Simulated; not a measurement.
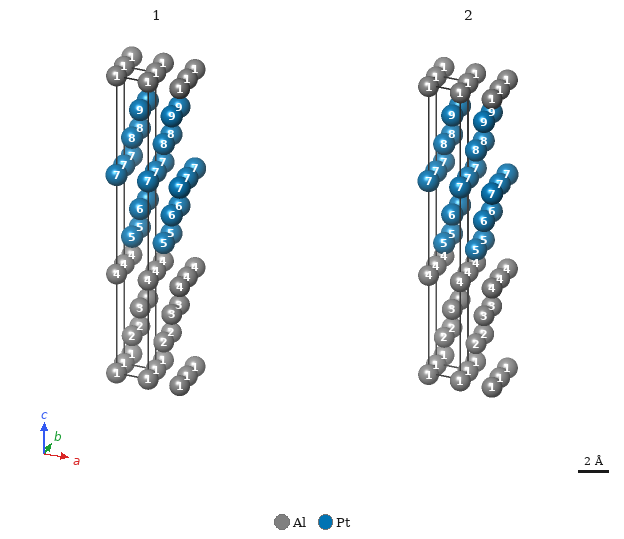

Two geometries of solid Al₄Pt₅ (set up in P-3m1), drawn at one scale. One is the start of a relaxation, the other its converged end. Style: spheres-only. Shown: the cell of the calculation, repeated 2 × 2 × 1 with one cell outlined, slightly off an axis.

All numbers below come from an electronic-structure code, DFT PBE, scalar-relativistic, plane waves, PAW. Settings: plane-wave cutoff 420 eV; k-point mesh 12 × 12 × 2; occupations gaussian; smearing width 0.1 eV; no spin polarisation; cell and atoms relaxed; force threshold 0.01 eV/Å; at most 45 steps.

> Which geometry has the lower energy?

Structure 2 is the relaxed one. Case: superlattice of 4 and 5 planes along [1 1 1]. The largest moves relative to the cell, 0.18 Å, are those of Pt5 and Pt9. Pt9 goes along +c. By element the largest moves are Pt 0.18 Å, Al 0.11 Å. The volume changes by −2.0 %, with a = b 2.830 → 2.845 Å (+0.5 %), c 20.794 → 20.162 Å (−3.0 %). Some distances before and after: Al1–Pt9 2.830 → 2.554 Å, Pt5–Pt6 2.830 → 2.888 Å, Pt6–Pt7 2.830 → 2.811 Å, Al2–Al3 2.830 → 2.848 Å. The space group stays P-3m1 (No. 164). The energy falls by 65.5 meV per atom in 6 accepted moves (8 points after the start). Largest force component: 1.5 eV/Å at the start, 0.00068 eV/Å at the end. The pressure goes from −3.68 to 0.00 GPa. The SCF was repeated twice at an unchanged geometry on a basis and grid sized afresh for the cell, which shifted the energy by 0.1 meV per atom at most.

The PBE cell relaxation behind this (9 atoms in its input) took 1.7 min (wall time) on 2 threads of Intel Xeon Platinum 8259CL (Skylake/Cascade Lake), with a peak memory of 0.63 GiB. Launch command: `dft run input.yaml --threads 2 --pin off --max-ram 5120MiB --backend cpu --events-out ev --progress --plain --runs-dir out`. The host was shared, so the time is rough. The program was a development build.
